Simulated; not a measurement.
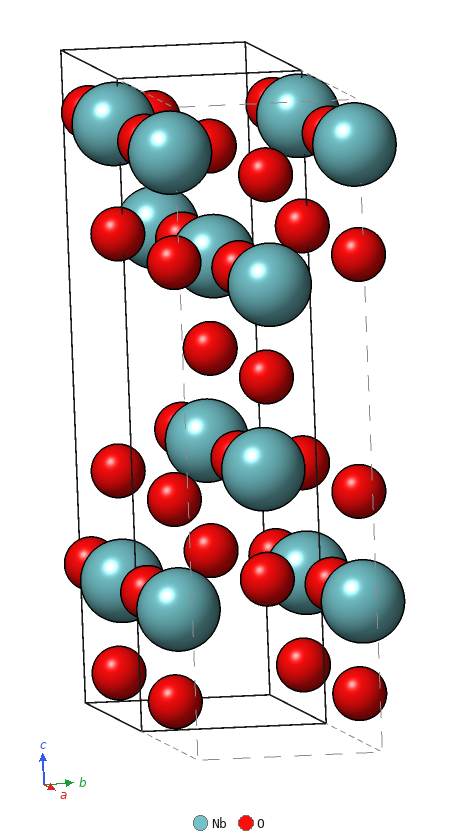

Structure drawing (spheres-only), viewed slightly off an axis. Solid lines give the conventional unit cell, repeated here 2×1×1 times.

Nb$_{2}$O$_{5}$, space group Pm (No. 6), a = 3.96 Å, b = 3.82 Å, c = 12.98 Å, α = 90.00°, β = 97.66°, γ = 90.00°.

Setup: DFT PBEsol, scalar-relativistic, plane waves, PAW; wavefunction cutoff 420 eV, k-points about 0.24 Å⁻¹ apart, Gaussian smearing of 0.05 eV, no spin polarisation.

Question: What is the electronic character?

Answer: A semiconductor at this level, with a gap of 0.67 eV on the k-mesh (the true edges may lie between mesh points, so the gap can be somewhat smaller).

Question: What is the pressure at this volume?

Answer: The computed pressure is -0.4 GPa (stretched: it would shrink). The stress isn't hydrostatic: its largest component is 4.1 GPa in size.

Its origin is a structure listed in the Materials Project. The cell was then strained or its atoms displaced on purpose. The program was used for an electronic-structure calculation on it.

At this level of theory the run's own cell isn't at rest (force components up to 3.8 eV/Å), so its distances can differ from those at equilibrium, the more so the softer the solid.

Time and hardware: the PBEsol single point behind this (14 atoms in its input) took 26 s of wall time on 2 threads of Arm Neoverse V2, with a peak memory of 0.61 GiB. Launch command: `dft run input.yaml --threads 2 --pin off --max-ram 5120MiB --backend cpu --events-out ev --progress --plain --runs-dir out`. The host was shared, so the time is rough. The program was a development build.
